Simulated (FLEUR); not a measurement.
# MnPt3 (Pm-3m) in FLEUR: notebook

Runs on MnPt3. Level: LDA. Tasks: band structure, equation of state.

All numbers are computed with FLEUR MaX-R8.1 (later development tree); they aren't measurements. Logs are shortened: lines on timing, memory, paths and dates and some standing lists are left out, and cuts for length are marked.

**1. Starting point**

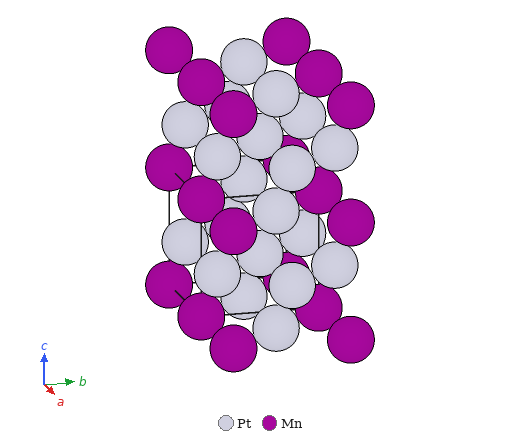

The structure, seen slightly off an axis (platinum light grey, manganese purple).

**2. Band structure, LDA, collinear spin, ferromagnetic start**

File inp.xml:

```xml
<?xml version="1.0" encoding="UTF-8" standalone="no"?>
<fleurInput fleurInputVersion="0.39">
   <comment>
      MnPt3                                                                                               
   </comment>
   <calculationSetup>
      <cutoffs Kmax="4.1" Gmax="12.7" GmaxXC="12.7" numbands="0"/>
      <scfLoop itmax="60" minDistance="0.00001" maxIterBroyd="15" imix="Anderson" alpha="0.05" precondParam="0.0" spinf="2.0" sdNocoIR="T"/>
      <coreElectrons ctail="T" frcor="F" kcrel="0" coretail_lmax="0"/>
      <xcFunctional name="vwn" relativisticCorrections="F"/>
      <magnetism jspins="2"/>
      <soc l_soc="F" theta="0.0" phi="0.0" spav="F"/>
      <expertModes spex="0" secvar="F"/>
      <geometryOptimization l_f="F" forcealpha="1.0" forcemix="BFGS" epsdisp="0.00001" epsforce="0.00001"/>
      <ldaU l_linMix="F" mixParam="0.05" spinf="1.0"/>
   </calculationSetup>
   <cell>
      <bzIntegration valenceElectrons="69.0" mode="hist" fermiSmearingEnergy="0.00183747">
         <kPointListSelection listName="default-1"/>
         <!-- k-points included here -->
         <xi:include xmlns:xi="http://www.w3.org/2001/XInclude" href="kpts.xml"> </xi:include>
      </bzIntegration>
      <!-- symmetry operations included here -->
      <xi:include xmlns:xi="http://www.w3.org/2001/XInclude" href="sym.xml"> </xi:include>
[... 37 lines left out ...]
         <lo type="SCLO" l="1" n="3" eDeriv="0"/>
         <lo type="SCLO" l="1" n="3" eDeriv="1"/>
         <lo type="SCLO" l="2" n="3" eDeriv="2"/>
         <lo type="SCLO" l="3" n="4" eDeriv="2"/>
      </species>
   </atomSpecies>
   <atomGroups>
      <atomGroup species="Platinum (Pt)">
         <relPos label="                   1">1.000/2.000 1.000/2.000 .0000000000</relPos>
         <relPos label="                   2">1.000/2.000 .0000000000 1.000/2.000</relPos>
         <relPos label="                   3">.0000000000 1.000/2.000 1.000/2.000</relPos>
         <force calculate="T" relaxXYZ="TTT"/>
      </atomGroup>
      <atomGroup species="Manganese 4.000">
         <relPos label="                   4">.0000000000 .0000000000 .0000000000</relPos>
         <force calculate="T" relaxXYZ="TTT"/>
      </atomGroup>
   </atomGroups>
   <output dos="F" band="F" slice="F">
      <checks vchk="F" cdinf="F"/>
      <bandDOS minEnergy="-.5*Htr" maxEnergy="0.5*Htr" sigma="0.015" storeEVData="T"/>
      <vacuumDOS vacdos="F" integ="F" star="F" nstars="0" locx1="0.0" locy1="0.0" locx2="0.0" locy2="0.0" nstm="0" tworkf="0.0"/>
      <unfoldingBand unfoldBand="F" supercellX="1" supercellY="1" supercellZ="1"/>
      <plotting iplot="0" polar="F">
         <plot TwoD="T" vec1="  1.0  0.0  0.0" vec2="  0.0  1.0  0.0" vec3="  0.0  0.0  1.0" zero="  0.0  0.0  0.0" file="plot"/>
      </plotting>
      <chargeDensitySlicing numkpt="0" minEigenval="0.0" maxEigenval="0.0" nnne="0" pallst="F"/>
      <specialOutput eonly="F"/>
      <moessbauerParams electricFieldGradient="T" isomerShift="T" coreHyperfine="T" valenceHyperfine="T"/>
      <magneticCircularDichroism mcd="F" energyLo="-10.0" energyUp="0.0"/>
   </output>
  <!-- We include the file relax.xml here to enable relaxations (see documentation) -->
  <xi:include xmlns:xi="http://www.w3.org/2001/XInclude" href="relax.xml"> <xi:fallback/> </xi:include>
</fleurInput>
```

File crystal.txt:

```
MnPt3
&input cartesian=F /
3.9000000000  0.0000000000  0.0000000000
0.0000000000  3.9000000000  0.0000000000
0.0000000000  0.0000000000  3.9000000000
1.8897261246
1.0 1.0 1.0

4
78 0.5000000000  0.5000000000  0.0000000000
78 0.5000000000  0.0000000000  0.5000000000
78 0.0000000000  0.5000000000  0.5000000000
25 0.0000000000  0.0000000000  0.0000000000 : 4.000

&kpt div1=7 div2=7 div3=7 gamma=T /
```

File inp.xml (bands):

```
<?xml version="1.0" encoding="UTF-8" standalone="no"?>
<fleurInput fleurInputVersion="0.39">
   <comment>
      MnPt3                                                                                               
   </comment>
   <calculationSetup>
      <cutoffs Kmax="4.1" Gmax="12.7" GmaxXC="12.7" numbands="0"/>
      <scfLoop itmax="60" minDistance="0.00001" maxIterBroyd="15" imix="Anderson" alpha="0.05" precondParam="0.0" spinf="2.0" sdNocoIR="T"/>
      <coreElectrons ctail="T" frcor="F" kcrel="0" coretail_lmax="0"/>
      <xcFunctional name="vwn" relativisticCorrections="F"/>
      <magnetism jspins="2"/>
      <soc l_soc="F" theta="0.0" phi="0.0" spav="F"/>
      <expertModes spex="0" secvar="F"/>
      <geometryOptimization l_f="F" forcealpha="1.0" forcemix="BFGS" epsdisp="0.00001" epsforce="0.00001"/>
      <ldaU l_linMix="F" mixParam="0.05" spinf="1.0"/>
   </calculationSetup>
   <cell>
      <bzIntegration valenceElectrons="69.0" mode="hist" fermiSmearingEnergy="0.00183747">
         <kPointListSelection listName="path-1"/>
         <!-- k-points included here -->
         <xi:include xmlns:xi="http://www.w3.org/2001/XInclude" href="kpts.xml"> </xi:include>
      </bzIntegration>
      <!-- symmetry operations included here -->
      <xi:include xmlns:xi="http://www.w3.org/2001/XInclude" href="sym.xml"> </xi:include>
[... 37 lines left out ...]
         <lo type="SCLO" l="1" n="3" eDeriv="0"/>
         <lo type="SCLO" l="1" n="3" eDeriv="1"/>
         <lo type="SCLO" l="2" n="3" eDeriv="2"/>
         <lo type="SCLO" l="3" n="4" eDeriv="2"/>
      </species>
   </atomSpecies>
   <atomGroups>
      <atomGroup species="Platinum (Pt)">
         <relPos label="                   1">1.000/2.000 1.000/2.000 .0000000000</relPos>
         <relPos label="                   2">1.000/2.000 .0000000000 1.000/2.000</relPos>
         <relPos label="                   3">.0000000000 1.000/2.000 1.000/2.000</relPos>
         <force calculate="T" relaxXYZ="TTT"/>
      </atomGroup>
      <atomGroup species="Manganese 4.000">
         <relPos label="                   4">.0000000000 .0000000000 .0000000000</relPos>
         <force calculate="T" relaxXYZ="TTT"/>
      </atomGroup>
   </atomGroups>
   <output dos="F" band="T" slice="F">
      <checks vchk="F" cdinf="F"/>
      <bandDOS minEnergy="-.5*Htr" maxEnergy="0.5*Htr" sigma="0.015" storeEVData="T"/>
      <vacuumDOS vacdos="F" integ="F" star="F" nstars="0" locx1="0.0" locy1="0.0" locx2="0.0" locy2="0.0" nstm="0" tworkf="0.0"/>
      <unfoldingBand unfoldBand="F" supercellX="1" supercellY="1" supercellZ="1"/>
      <plotting iplot="0" polar="F">
         <plot TwoD="T" vec1="  1.0  0.0  0.0" vec2="  0.0  1.0  0.0" vec3="  0.0  0.0  1.0" zero="  0.0  0.0  0.0" file="plot"/>
      </plotting>
      <chargeDensitySlicing numkpt="0" minEigenval="0.0" maxEigenval="0.0" nnne="0" pallst="F"/>
      <specialOutput eonly="F"/>
      <moessbauerParams electricFieldGradient="T" isomerShift="T" coreHyperfine="T" valenceHyperfine="T"/>
      <magneticCircularDichroism mcd="F" energyLo="-10.0" energyUp="0.0"/>
   </output>
  <!-- We include the file relax.xml here to enable relaxations (see documentation) -->
  <xi:include xmlns:xi="http://www.w3.org/2001/XInclude" href="relax.xml"> <xi:fallback/> </xi:include>
</fleurInput>
```

Potentials or basis: all-electron, FLAPW.

The run is started by

```sh
inpgen -f crystal.txt -profile fastHighL
# inp.xml edited to the form shown
fleur_MPI
fleur_MPI   # second run, on inp.xml (bands)
```

Output:

```text
Welcome to FLEUR        (www.flapw.de)
      MaX-Release 8.1          (www.max-centre.eu)

 ========== k-point set info ==========
 Selected k-point list: default-1
 k-point list type: mesh
 7 x 7 x 7
 Number of k points: 20

 ------------Calculation Setup---------------------------
 Number of MPI-tasks      :            1
 Number of PE/node        :            1
 Number of OMP-threads    :            1
 Most efficient MPI parallelization for:
           1           2           4           5          10          20
 Additional eigenvalue parallelization possible
 Number of basis functions:          614
 Approximate size of matrices (H+S) per k-point:         0.006 GB
 --------------------------------------------------------
 Iteration:     1   Distance:      28.34267049 me/bohr^3
 Iteration:     2   Distance:      15.67052396 me/bohr^3
 Iteration:     3   Distance:      12.56566360 me/bohr^3
 Iteration:     4   Distance:       8.94308318 me/bohr^3
 Iteration:     5   Distance:       7.50220113 me/bohr^3
 Iteration:     6   Distance:       5.13524318 me/bohr^3
 Iteration:     7   Distance:       1.70409781 me/bohr^3
 Iteration:     8   Distance:       1.43087265 me/bohr^3
 Iteration:     9   Distance:       0.66029009 me/bohr^3
 Iteration:    10   Distance:       0.30862373 me/bohr^3
[... 6 lines left out ...]
 Iteration:    17   Distance:       0.00513871 me/bohr^3
 Iteration:    18   Distance:       0.00170297 me/bohr^3
 Iteration:    19   Distance:       0.00144933 me/bohr^3
 Iteration:    20   Distance:       0.00057677 me/bohr^3
 Iteration:    21   Distance:       0.00021430 me/bohr^3
 Iteration:    22   Distance:       0.00013001 me/bohr^3
 Iteration:    23   Distance:       0.00007785 me/bohr^3
 Iteration:    24   Distance:       0.00003172 me/bohr^3
 Iteration:    25   Distance:       0.00001682 me/bohr^3
 Iteration:    26   Distance:       0.00000719 me/bohr^3

 ********************************************************************
 Run finished successfully
 Stop message:
   all done
 ********************************************************************
```

Run time: 3.9 min. Hardware: 1 thread of Arm Neoverse V2, shared host; peak memory 0.09 GiB.

Results:

* Free energy: -1536519.4806 eV
* Band gap along the path: none (metal or under the smearing width)
* Net moment: 4.16 μB per cell
* Site moments: Pt +0.15; Mn +3.69 μB
* Valence electrons inside the program's atomic spheres: Pt 16.21; Mn 13.81 (radii Pt 2.41, Mn 2.41 bohr)

Levels at the corners of the path, in eV from the Fermi level:
Spin up:
| point | band 33 | band 34 | band 35 | band 36 | band 37 | band 38 | band 39 | band 40 |
| --- | --- | --- | --- | --- | --- | --- | --- | --- |
| Γ | -0.14 | 0.10 | 0.55 | 0.55 | 0.55 | 1.70 | 1.70 | 1.70 |
| X | -1.83 | -1.72 | -1.06 | -0.79 | -0.14 | 0.55 | 7.43 | 7.51 |
| M | -1.75 | -1.58 | -1.58 | -1.57 | 0.75 | 1.57 | 1.92 | 1.92 |
| Γ | -0.14 | 0.10 | 0.55 | 0.55 | 0.55 | 1.70 | 1.70 | 1.70 |
| R | -0.39 | -0.39 | -0.39 | -0.33 | -0.33 | 0.10 | 0.10 | 0.10 |
| X | -1.83 | -1.72 | -1.06 | -0.79 | -0.14 | 0.55 | 7.43 | 7.51 |
| M | -1.75 | -1.58 | -1.58 | -1.57 | 0.75 | 1.57 | 1.92 | 1.92 |
| R | -0.39 | -0.39 | -0.39 | -0.33 | -0.33 | 0.10 | 0.10 | 0.10 |
Spin down:
| point | band 29 | band 30 | band 31 | band 32 | band 33 | band 34 | band 35 | band 36 |
| --- | --- | --- | --- | --- | --- | --- | --- | --- |
| Γ | 0.21 | 0.66 | 0.66 | 0.66 | 1.96 | 1.96 | 1.96 | 2.02 |
| X | -1.98 | -1.98 | -1.83 | -0.70 | 0.66 | 0.77 | 0.77 | 1.26 |
| M | -2.45 | -2.45 | -1.66 | -1.46 | -1.28 | 1.08 | 1.08 | 1.28 |
| Γ | 0.21 | 0.66 | 0.66 | 0.66 | 1.96 | 1.96 | 1.96 | 2.02 |
| R | -0.41 | -0.30 | -0.30 | -0.30 | 0.21 | 0.21 | 0.21 | 1.81 |
| X | -1.98 | -1.98 | -1.83 | -0.70 | 0.66 | 0.77 | 0.77 | 1.26 |
| M | -2.45 | -2.45 | -1.66 | -1.46 | -1.28 | 1.08 | 1.08 | 1.28 |
| R | -0.41 | -0.30 | -0.30 | -0.30 | 0.21 | 0.21 | 0.21 | 1.81 |

Core levels (eV from the Fermi level):
```tsv
atom	levels
1 Pt	1s1/2 -78248.8, 2s1/2 -13734.6, 2p1/2 -13166.3, 2p3/2 -11438.9, 3s1/2 -3223.1, 3p1/2 -2967.8, 3p3/2 -2588.1, 4s1/2 -689.5, 3d3/2 -2162.0, 3d5/2 -2080.1, 4p1/2 -581.2, 4p3/2 -490.6, 4d3/2 -313.0, 4d5/2 -296.2, 4f5/2 -69.1, 4f7/2 -65.7
2 Pt	1s1/2 -78248.8, 2s1/2 -13734.6, 2p1/2 -13166.3, 2p3/2 -11438.9, 3s1/2 -3223.1, 3p1/2 -2967.8, 3p3/2 -2588.1, 4s1/2 -689.5, 3d3/2 -2162.0, 3d5/2 -2080.1, 4p1/2 -581.2, 4p3/2 -490.6, 4d3/2 -313.0, 4d5/2 -296.2, 4f5/2 -69.1, 4f7/2 -65.7
3 Pt	1s1/2 -78248.8, 2s1/2 -13734.6, 2p1/2 -13166.3, 2p3/2 -11438.9, 3s1/2 -3223.1, 3p1/2 -2967.8, 3p3/2 -2588.1, 4s1/2 -689.5, 3d3/2 -2162.0, 3d5/2 -2080.1, 4p1/2 -581.2, 4p3/2 -490.6, 4d3/2 -313.0, 4d5/2 -296.2, 4f5/2 -69.1, 4f7/2 -65.7
4 Mn	1s1/2 -6406.2, 2s1/2 -735.6, 2p1/2 -630.0, 2p3/2 -619.6
```

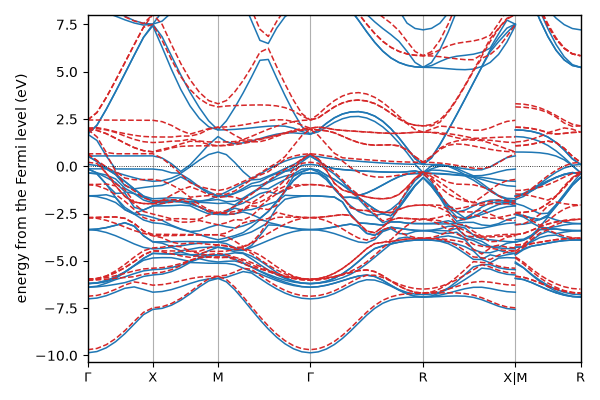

Bands along the path; spin up solid blue, spin down dashed red. Deeper bands lie below the picture.

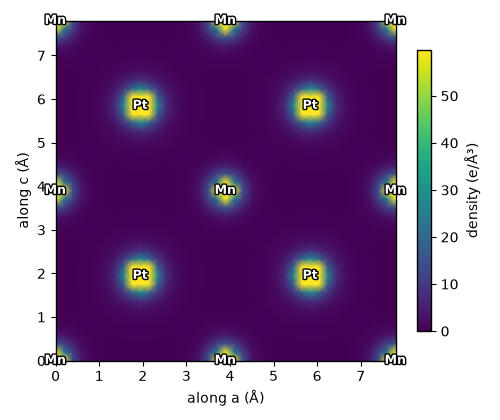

Electron density as the program wrote it (all-electron density) in the ac plane at y = 0.000 (fractional), which holds Pt and Mn.

Caveat: spin-orbit coupling is left out, which moves the levels of the heavy elements.

(Continued in part 2 of 2.)
